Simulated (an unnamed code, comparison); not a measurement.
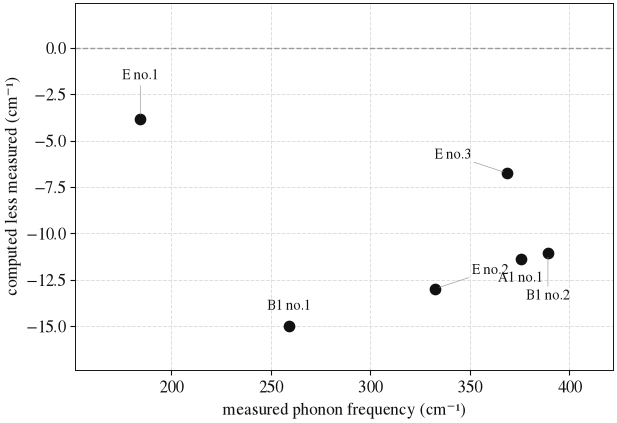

How it was computed, with the unnamed code: density functional and related methods for the ideal system with static nuclei, beside a published experiment.

| setting | value |
| --- | --- |
| measurement temperature | 300 K |
| method | PBE |
| wave cutoff | 420 eV |
| k mesh | 18x18x18 |

Cell as given: a = 6.210 Å, b = 6.210 Å, c = 6.210 Å, α = 148.70°, β = 148.70°, γ = 44.85°; 4 atoms.

**Figure.** Comparison of calculated and measured values of the phonon frequency for NbP, space group I4_1md (No. 109). The deviations are plotted against the measured values.

The measurement: polarized micro-Raman; bulk crystal.

Where a cell is printed it is the start; the values come from the cell relaxed at the level named.

The mean deviation, computed less measured, is −10.2 cm⁻¹ and the mean absolute deviation 10.2 cm⁻¹; every computed value is too low. The values, computed (measured): A1 no.1 364.1 (375.5); B1 no.1 244.2 (259.2); B1 no.2 378.1 (389.2); E no.1 180.7 (184.5); E no.2 319.7 (332.7); E no.3 362.0 (368.8).

Notes kept with the whole set of runs made for this paper; some concern runs or levels that aren't shown here:
- Warning in the output of PBE, cutoff lowered to 240 eV gamma on 18×18×18: Warning: basis.ecutwfc = 240 eV is below the records' recommended 420 eV, and the density's cutoff is lower with it unless basis.ecutrho_ratio is high enough to keep the records' density cutoff: compare with a run at a higher cutoff
- The crystal is metallic or has a gap under 0.25 eV in these runs, so it is treated with smearing and without the long-range dipole term; phonons and elastic constants depend on mesh and smearing, which were not converged separately.
- The levels marked 'coarse k mesh' or 'cutoff lowered' are unconverged on purpose, to show what the saving costs.
- The runs used are flagged as follows: the cutoff lies below the one recommended for the datasets (PBE, cutoff lowered to 240 eV gamma on 18×18×18).

Cost: 13 of the runs behind this (unnamed code) took 17 s to 18 min of wall time each (median 4.8 min), on 1 to 4 threads of various AMD EPYC, Arm Neoverse and Intel Xeon processors. Among them: PBE cell relaxation (3 runs, 4 atoms), 17 s to 3.1 min each on 1 to 2 threads; PBE phonon run (3 runs), 7 to 18 min each on 1 to 2 threads; PBE+D3(BJ) cell relaxation (4 atoms), 10 min on 2 threads. Launch command of the longest: `dft run input.yaml --threads 1 --pin off --max-ram 2560MiB --backend cpu --events-out ev --progress --plain --runs-dir out`. Each time covers all that its run computed. The hosts were shared, so the times are rough. The unnamed code was a development build.
